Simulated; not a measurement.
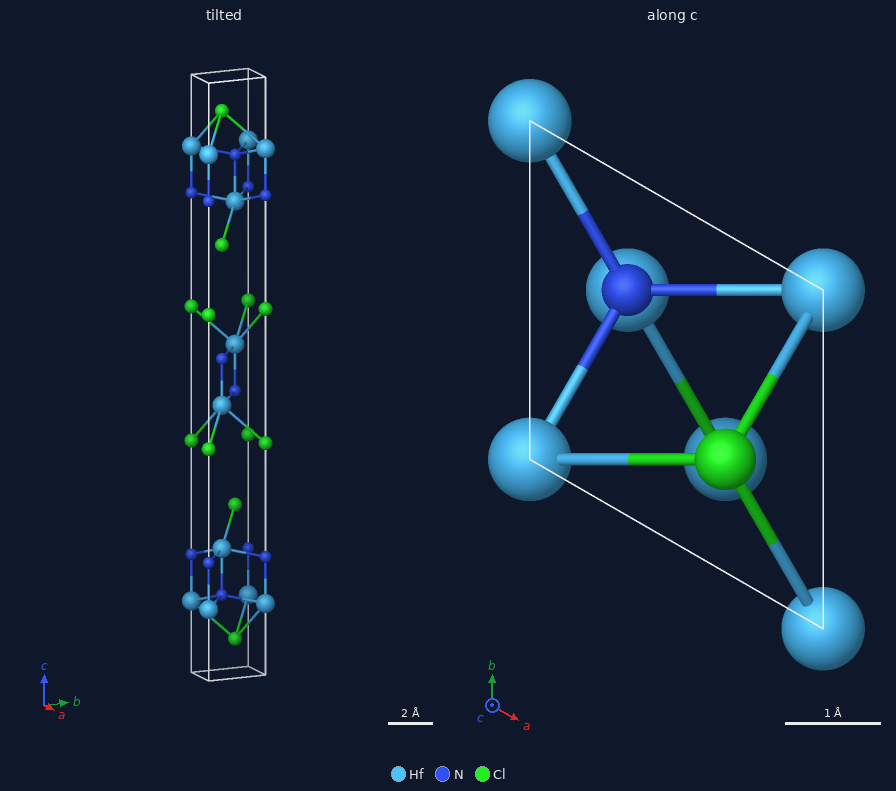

Crystal structure, ball-and-stick style, seen slightly off an axis and along the c axis. The box is the conventional unit cell; atoms on or close to its faces, edges and corners are drawn wherever they repeat.

HfNCl, space group R-3m (No. 166), a = 3.565 Å, b = 3.565 Å, c = 27.677 Å, α = 90.00°, β = 90.00°, γ = 120.00°. Source of the structure: a structure listed in the Materials Project. Earlier steps of the study may have refined or changed the cell and positions. An electronic-structure calculation with the program was run on it.

This one geometry was computed with an electronic-structure code (DFT, plane waves, PAW) at four levels of theory: LDA, PBE with spin-orbit coupling, PBE and r2SCAN.

Which level gives the highest pressure at this volume, and what does that say about its equilibrium volume?

Highest: PBE with spin-orbit coupling (3.5 GPa) and PBE (3.7 GPa), which points to the largest equilibrium volume. Lowest, with the smallest volume: LDA (-4.8 GPa). Levels within 0.5 GPa of each other can't be told apart.

How does the band gap change with the level of theory?

LDA: a gap of 2.08 eV, indirect; PBE with spin-orbit coupling: a gap of 2.17 eV, indirect; PBE: a gap of 2.19 eV, indirect; r2SCAN: a gap of 2.49 eV, indirect.

Collect the results in a table.

| level | cutoff (eV) | k-mesh of the run's cell | gap (eV) | pressure (GPa) |
| --- | --- | --- | --- | --- |
| LDA | 420 | 8×8×8 | 2.08 | -4.8 |
| PBE with spin-orbit coupling | 420 | 8×8×8 | 2.17 | 3.5 |
| PBE | 420 | 8×8×8 | 2.19 | 3.7 |
| r2SCAN | 500 | 8×8×8 | 2.49 | 1.2 |

Gaps are taken on the k-mesh, the band path or extra points of each run.

Run times: 4 timed runs behind this (inputs of 6 atoms) needed 8.7 to 88 s of wall time each, on 4 threads of Arm Neoverse N1. Among them: LDA single point, 8.7 s; PBE band structure, 11 s; r2SCAN single point, 25 s. Launch command: `dft run input.yaml --threads 4 --pin off --max-ram 7372MiB --backend cpu --events-out ev --progress --plain --runs-dir out`. Each time covers all that its run computed. The hosts were shared with other jobs. The program was a development build.
